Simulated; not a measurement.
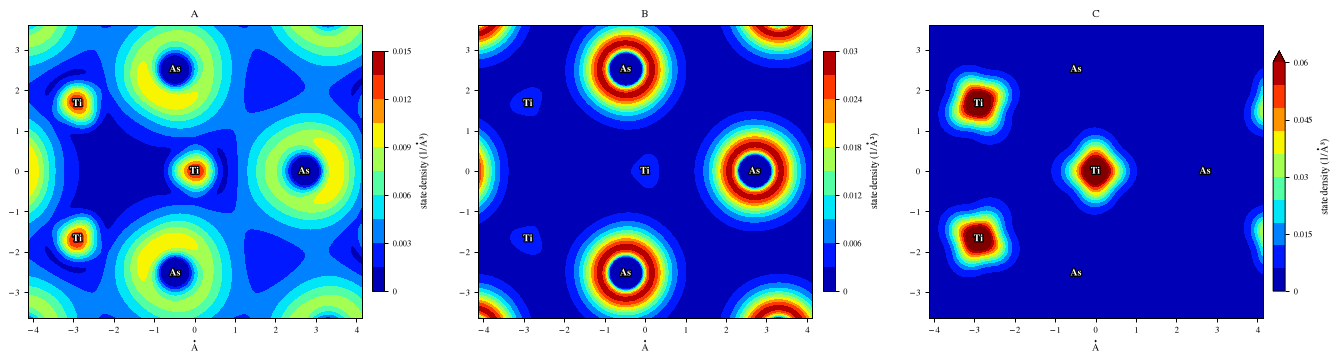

Ti$_{5}$As$_{3}$: densities of the states in three energy windows, on the (001) plane of the conventional cell.

Space group P6_3/mcm. The cell comes from a database of computed structures, not from a measurement.

The calculation used DFT PBE, scalar-relativistic, plane waves, PAW.

Core electrons are frozen (PAW), so the fields are smoothed inside the atomic spheres.

### The windows, about the Fermi level, are −13.4 to −10.8 eV, −6.5 to −4.3 eV and 0.0 to +1.2 eV. Which panel shows which?

Panel A: −6.5 to −4.3 eV, the lower third of the occupied valence band, mainly As 4p (60 %), Ti 3d (20 %) and Ti 4s (15 %).
Panel B: −13.4 to −10.8 eV, a separate group of bands, mainly As 4s (70 %), Ti 4s (15 %) and Ti 3d (10 %).
Panel C: 0.0 to +1.2 eV, the empty states just over the Fermi level, mainly Ti 3d (95 %).
The characters are Löwdin shares on a minimal set of atomic orbitals.

Of two timed runs behind this (inputs of 16 atoms), the shorter took 65 s of wall time and the longer 98 s, on 4 threads of Arm Neoverse N1. The hosts were shared, so the times are rough. The program was a development build.
